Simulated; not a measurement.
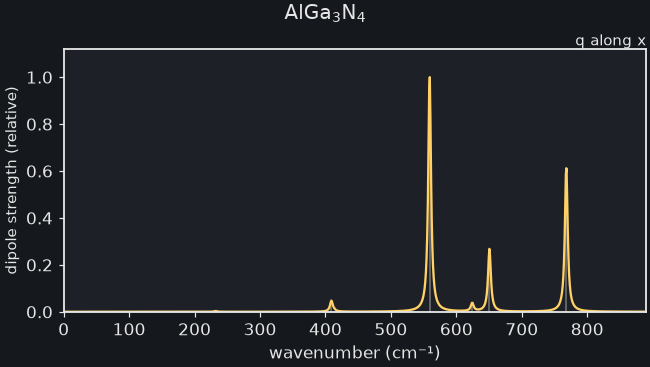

How it was computed, with an electronic-structure code: optical phonons of an insulator on the approach to the zone centre along x, y and z with the field of polar modes, imaginary frequencies are negative; plane waves with PAW datasets. Level: PBEsol, no spin polarisation.

| setting | value |
| --- | --- |
| wave cutoff | 420 eV |
| k mesh | 6×6×6 |
| occupations | fixed |
| pressure | 0 GPa |

Structure:
```yaml
crystal:
  lattice:
    - [4.46749, 0.00000, 0.00000]
    - [0.00000, 4.46749, 0.00000]
    - [0.00000, 0.00000, 4.46749]
  atoms:
    - { symbol: Al, position: [0.00000, 0.00000, 0.00000] }
    - { symbol: Ga, position: [0.50000, 0.50000, 0.00000] }
    - { symbol: Ga, position: [0.50000, 0.00000, 0.50000] }
    - { symbol: Ga, position: [0.00000, 0.50000, 0.50000] }
    - { symbol: N, position: [0.75503, 0.75503, 0.24497] }
    - { symbol: N, position: [0.75503, 0.24497, 0.75503] }
    - { symbol: N, position: [0.24497, 0.75503, 0.75503] }
    - { symbol: N, position: [0.24497, 0.24497, 0.24497] }
```

Figure. Polar optical modes, transverse and longitudinal, approaching the zone centre along x for AlGa₃N₄, space group P-43m (No. 215). Lines are broadened by Lorentzians of 5.1 cm⁻¹ full width; the spectrum is scaled to its strongest line.

The transverse (TO, twofold) lines lie at 409.1, 559.2 and 650.6 and the longitudinal (LO) ones at 624.3 and 768.0 cm⁻¹, the same along x, y and z by the cubic symmetry.

Caveats: response not fully shown to be converged on the k mesh.

Time and hardware: a run of the PBEsol phonon calculation behind this took 5.2 min on 2 threads of Intel Xeon at 2.5 GHz (Skylake/Cascade Lake), with a peak memory of 1.9 GiB. Command: `dft run input.yaml --threads 2 --pin off --max-ram 7168MiB --backend cpu --events-out ev --progress --plain --runs-dir out`. The host was shared, and the program was a development build.
